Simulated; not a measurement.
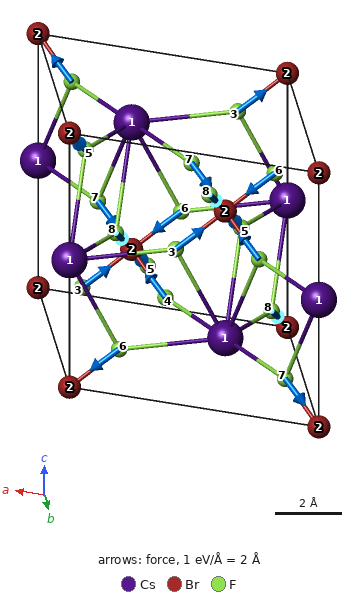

Starting geometry of crystalline CsBrF₆ (built on the measured structure type) with the computed forces as blue arrows. A ball-and-stick model of the conventional cell (3 times the calculation's cell), seen from a free direction. Lengths and directions refer to the drawn axes.

Theory: DFT, LDA, plane waves, PAW. (plane-wave cutoff 420 eV; k-point mesh 4 × 4 × 4; occupations fermi dirac; smearing width 0.02 eV; no spin polarisation; cell and atoms relaxed; force threshold 0.005 eV/Å)

**Is this structure relaxed? If not, where do the atoms go?**

It isn't relaxed: the largest force vector, on F atoms, is 0.56 eV/Å. The final displacements have little in common with the starting forces (cosine between the two patterns −0.27). The largest moves relative to the cell, 0.33 Å, are those of F3, F4, F5, F6, F7 and F8. F6 goes roughly along [0 −3 1]. Br and Cs stay in place. The drawn cell changes as follows: a = b 8.245 → 7.596 Å (−7.9 %), c 8.296 → 7.699 Å (−7.2 %); the volume changes by −21.2 %. Among the contacts that change: Cs1–F3 3.242 → 2.981 Å, Cs1–F3 (another image) 3.399 → 3.140 Å, Br2–F3 1.901 → 1.868 Å. Bond angles that change, for instance: Cs1–F6–Br2 148.0° → 139.7°. The space group stays R-3 (No. 148). After 13 accepted moves (17 points after the start) the energy has fallen by 0.359 eV per cell of the calculation. Largest force component: 0.46 eV/Å at the start, 0.00083 eV/Å at the end. The pressure goes from −4.28 to −0.04 GPa. The line search rejected the trial step at point 8 of the run, counted from 0. At 3 points the geometry stayed and the basis and grid were re-selected for the new cell (energy shift of 47.8 meV per cell of the calculation at most each time).

The LDA relaxation behind this (8 atoms in its input) took 32 s of wall time on 4 threads of Intel Xeon Platinum 8259CL (Skylake/Cascade Lake), with a peak memory of 0.55 GiB. The command was `dft run input.yaml --threads 4 --pin off --max-ram 7372MiB --backend cpu --events-out ev --progress --plain --runs-dir out`. The host was shared, and the program was a development build.
